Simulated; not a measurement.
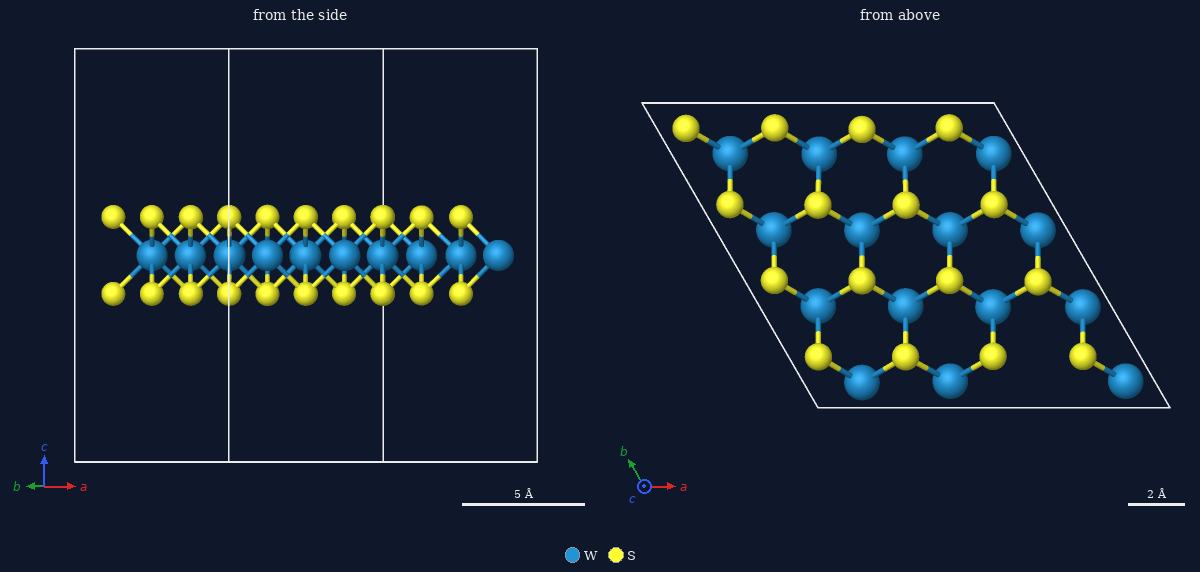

A ball-and-stick picture of a periodic sheet, seen from the side and from above. The surface normal points up in side views; the box is the simulation cell.

The cell holds 15 W, 32 S.

### Give the termination of both faces.

The top face ends in S, the bottom face in S. The two faces are alike.

### What is its extent along the surface normal?

About 3.2 Å from the lowest to the highest atom, with about 14 Å of vacuum to the next image.

### Give the sequence of planes from the top.

Three planes: S / W / S.

### Give the coordination of the atoms.

W is coordinated by six S in a trigonal prismatic arrangement at about 2.4 Å. Not all metal-metal contacts are counted. The bonds build W15S32 layers parallel to the surface.

Starting structure: a structure listed in the Materials Project, repeated into a supercell with a point defect put in. The atoms were relaxed in a fixed cell with DFT PBE+D3(BJ), scalar-relativistic, plane waves, PAW.

Cost: a run of the PBE+D3(BJ) relaxation behind this (47 atoms in its input) needed 5.5 min of wall time on 4 threads of Arm Neoverse V2, with a peak memory of 7.8 GiB. The host was shared with other jobs. The program was a development build.
